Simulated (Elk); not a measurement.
Here is a crystal structure:

```
CELL_PARAMETERS angstrom
2.60429 0.00000 0.00000
-1.30215 2.25538 0.00000
0.00000 0.00000 4.72334
ATOMIC_POSITIONS crystal
V 0.66667 0.33333 0.75000
V 0.33333 0.66667 0.25000
```

Question: Describe what this structure looks like.

Answer: The element is vanadium. The atoms follow space group P6_3/mmc (No. 194); the Bravais lattice is primitive hexagonal. Type of structure: hexagonal close-packed (Mg type). The cell holds two atoms. The neighbours of V are twelve V in a distorted anticuboctahedral arrangement at 2.60 to 2.80 Å. The bonds build a three-dimensional framework.

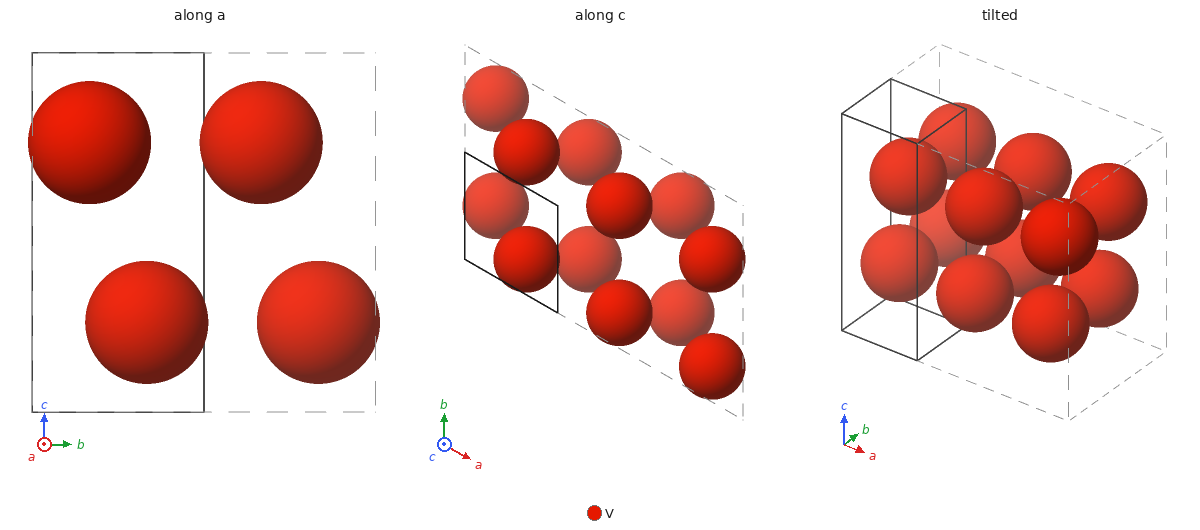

Shown here is a spheres-only view of the crystal, taken along the a axis, along the c axis and slightly off an axis. One conventional unit cell is drawn solid; the view covers 3×2×1 cells. Colours: vanadium red.

The structure was taken from a structure listed in the Materials Project. Earlier steps of the study may have refined or changed the cell and positions. It was the input of a calculation with Elk.

Run time: the Elk run behind this (2 atoms in its input) needed 1.7 min of wall time on one thread (processor not recorded).
